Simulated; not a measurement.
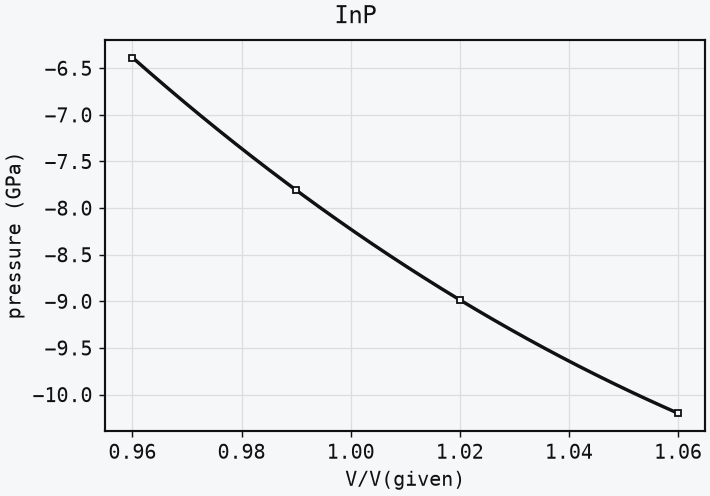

**Figure.** Pressure against V/V(given) for InP, space group Fm-3m (No. 225).

V(given) is 23.27 Å³/atom.

The pressure falls from −6.385 GPa at V/V(given) 0.96 to −10.200 GPa at 1.06.

Method: periodic Kohn-Sham DFT of a crystal at fixed atoms, scaled to the stated factor times the given cell; pressure positive in compression. Level: PBEsol.

| setting | value |
| --- | --- |
| method | all-electron PAW |
| relativity | scalar |
| k mesh | 11×11×11 |
| occupations | Fermi–Dirac |
| smearing width | 0.03 eV |
| nucleus | Gaussian |

Cell as given: a = 4.038 Å, b = 4.038 Å, c = 4.038 Å, α = 60.00°, β = 60.00°, γ = 60.00°; 2 atoms.

Limits of the calculation: the volumes run don't bracket the minimum of the energy, so any equilibrium value is extrapolated.

Time and hardware: 4 timed runs behind this (inputs of 2 atoms) took 5.5 to 7.1 s of wall time each, on one thread of Arm Neoverse V1. The hosts were shared with other jobs. The program was a development build.
